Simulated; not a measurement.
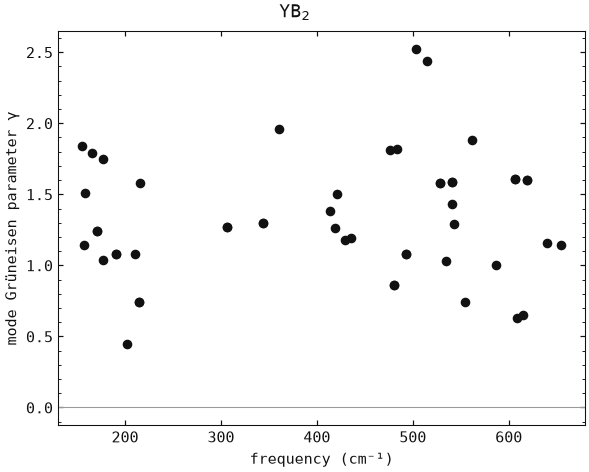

Caption: Mode Grüneisen parameters against frequency for YB₂, space group P6/mmm (No. 191).

They run from 0.45 to 2.52; none is negative, so every mode shown stiffens under compression.

How it was computed, with an electronic-structure code: mode Grüneisen parameters, minus d ln(frequency) over d ln(volume), from cells at 0.98 and 1.02 times the rest volume with shape and atoms relaxed, modes matched by rank; plane waves with PAW datasets, Γ-centred k mesh. Level: PBE, no spin polarisation.

wave cutoff 420 eV; k mesh 12×12×12; occupations Fermi–Dirac; smearing width 0.15 eV; phonon method linear response; q mesh 3×3×2.

Starting cell:
```yaml
crystal:
  lattice:
    - [3.29267, 0.00000, 0.00000]
    - [-1.64633, 2.85154, 0.00000]
    - [0.00000, 0.00000, 3.86526]
  atoms:
    - { symbol: Y, position: [0.00000, 0.00000, 0.00000] }
    - { symbol: B, position: [0.33333, 0.66667, 0.50000] }
    - { symbol: B, position: [0.66667, 0.33333, 0.50000] }
```

Keep in mind: levels loosely converged; metal sensitive to the k mesh.

Wall times: PBE fixed-volume relaxation (2 runs, 3 atoms), 7.8 to 9.2 s each; PBE cell relaxation (3 atoms), 14 s; PBE phonon run (3 runs), 3.7 to 3.8 min each. They ran on 2 threads of Intel Xeon Platinum 8259CL (Skylake/Cascade Lake). Each time covers all that its run computed. The hosts were shared, and the program was a development build.
